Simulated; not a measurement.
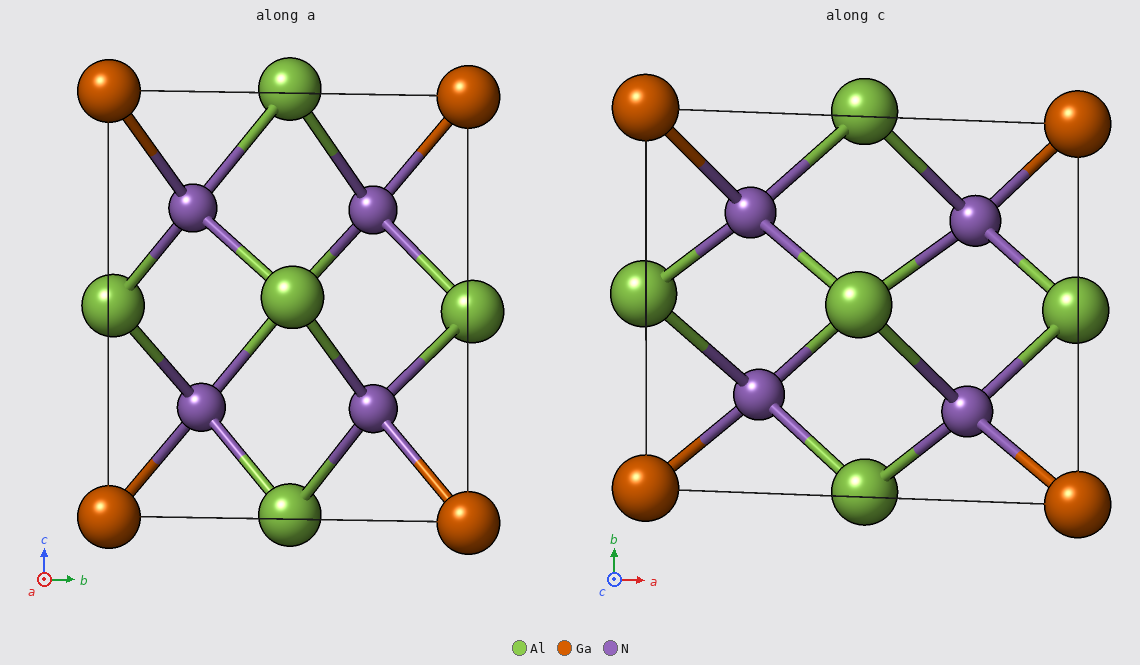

The crystal in a ball-and-stick representation, seen along the a axis and along the c axis. One simulation cell is framed, with atoms on its boundary repeated.

The run was set up as follows:
```yaml
crystal:
  lattice:
    - [4.5338279386, -0.0808738239, 0.0018310202]
    - [-0.0808738239, 3.990101159, -0.0360143783]
    - [0.0018310202, -0.0360143783, 4.7257725197]
  atoms:
    - { symbol: Al, position: [0.4922621789, 0.5049878212, 0.0096329121] }
    - { symbol: Al, position: [0.505714796, 0.013339524, 0.4944226898] }
    - { symbol: Al, position: [-0.0056247258, 0.5123130285, 0.5207651246] }
    - { symbol: Ga, position: [-0.0012532858, 0.0017767183, -0.0019777754] }
    - { symbol: "N", position: [0.7621176376, 0.7371561219, 0.2625679778] }
    - { symbol: "N", position: [0.7433368386, 0.2352177862, 0.7264889907] }
    - { symbol: "N", position: [0.2418951564, 0.7363591276, 0.7289887378] }
    - { symbol: "N", position: [0.2615514041, 0.2588498724, 0.2591113427] }
basis:
  ecutwfc: 420
kpoints:
  mp_grid: { grid: [6, 6, 6] }
hamiltonian:
  xc: pbesol
scf:
  occupations: { method: gaussian, width: 0.05 }
output:
  forces: true
  stress: true
  eigenvalues: true
```
Run as:
```sh
dft run input.yaml --threads 2 --pin off --max-ram 5120MiB --backend cpu --events-out ev --progress --plain --runs-dir out
```

The numbers come from an electronic-structure code, DFT PBEsol, scalar-relativistic, plane waves, PAW, using wavefunction cutoff 420 eV, a 6×6×6 sampling of the Brillouin zone, Gaussian smearing of 0.05 eV, no spin polarisation.

Question: Does it come out as a metal, or with a gap?

Answer: A semiconductor at this level, with a gap of 2.67 eV on the k-mesh (the true edges may lie between mesh points, so the gap can be somewhat smaller).

Question: Give the pressure and its sign.

Answer: The computed pressure is 2.1 GPa (compressed: it would expand). The stress isn't hydrostatic: its largest component is 12.7 GPa in size.

Source of the structure: a structure listed in the Materials Project. The cell was then strained or its atoms displaced on purpose. A calculation with the program used it as input.

At this level of theory the run's own cell isn't at rest (forces up to 4.3 eV/Å), so its distances can differ from those at equilibrium, the more so the softer the solid.

Cost: the PBEsol single point behind this (8 atoms in its input) took 10 s of wall time on 2 threads of Intel Xeon Platinum 8375C (Ice Lake), with a peak memory of 0.5 GiB. The host was shared with other jobs. The program was a development build.
